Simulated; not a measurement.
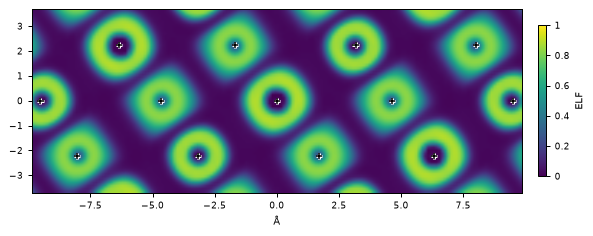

The electron localisation function on a plane through atoms (crosses mark nuclei in the plane).

Theory: Kohn-Sham DFT of a periodic cell, PBE, built-in PAW.

Candidates:
A. BaSrO$_{2}$, a = 3.87 Å, b = 3.87 Å, c = 19.02 Å, α = 90.00°, β = 90.00°, γ = 120.00°. Space group R-3m; a cell that goes back to a database of computed crystals (as listed there, or changed since), not necessarily the ambient phase; computed pressure about −4 GPa in this cell.
B. CdHgTe$_{2}$, a = 4.65 Å, b = 4.65 Å, c = 22.75 Å, α = 90.00°, β = 90.00°, γ = 120.00°. Space group R3m; a cell that goes back to a database of computed crystals (as listed there, or changed since), not necessarily the ambient phase.

Which system is this?

Candidate A: BaSrO$_{2}$ on the (110) plane of the conventional cell, which holds Ba, Sr and O. Sr–O (2.68 Å): the ELF is about 0.05 at the midpoint: a largely ionic contact. Ba–O (2.80 Å): the ELF is about 0.15 at the midpoint; a largely ionic contact.

Run times: of two timed runs behind this (PBE single point; inputs of 4 atoms), the shorter took 3.4 s of wall time and the longer 13 s, on 2 threads of Intel Xeon at 2.6 GHz (Ice Lake). The hosts were shared with other jobs. The program was a development build.
